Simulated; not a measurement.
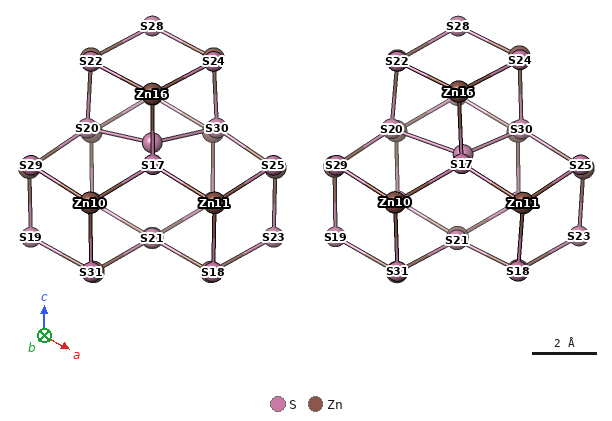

Two geometries of a defect cell of composition Zn15S17 (cell charge +1), drawn at one scale. One is the start of a relaxation, the other its converged end. A ball-and-stick model of the atoms within 5.0 Å of the atom that moves most (axes of the cell of the calculation (origin shifted)), seen along the b axis.

Theory: DFT PBE, scalar-relativistic, plane waves, PAW. Set-up: plane-wave cutoff 420 eV; k-point mesh 2 × 2 × 2; occupations gaussian; smearing width 0.01 eV; mesh shifted by (0.5, 0.5, 0.5); collinear spin; atoms relaxed in a fixed cell; force threshold 0.025 eV/Å; at most 45 steps.

Question: Which geometry has the lower energy?

Answer: The right one is the relaxed one. Case: S on a Zn site (a), charge +1, atoms relaxed at the host's cell. Over 20 accepted moves (23 points after the start) the energy falls by 0.212 eV per cell of the calculation. The largest force component goes from 0.38 to 0.021 eV/Å. The line search rejected the trial steps at points 19, 21, 22 of the run, counted from 0. The forces were under the threshold at step 6 (counted from 0), but the run went on from there. The atom that moves furthest is an S atom (0.41 Å along [1 0 −2]). By element the largest moves are S 0.41 Å, Zn 0.09 Å. The lattice vectors keep their values. Among the contacts that change: S–S 2.359 → 2.639 Å, S–S 2.355 → 2.204 Å, S–Zn 2.397 → 2.534 Å, S–Zn 2.420 → 2.541 Å. Among the angles between lasting bonds that change: S–S–Zn 89.1° → 101.4°, S–S–Zn 90.1° → 101.5°, S–S–Zn 88.7° → 93.5°.

Limits of the set-up: the cell is charged, on a uniform background, and energies carry no finite-size correction.

Cost: the PBE relaxation behind this (32 atoms in its input) needed 7.1 min of wall time on 4 threads of AMD EPYC 9R45 (Zen 5), with a peak memory of 2.6 GiB. The command was `dft run input.yaml --threads 4 --pin off --max-ram 10240MiB --backend cpu --events-out ev --progress --plain --runs-dir out`. The machine was shared with other jobs. The program was a development build.
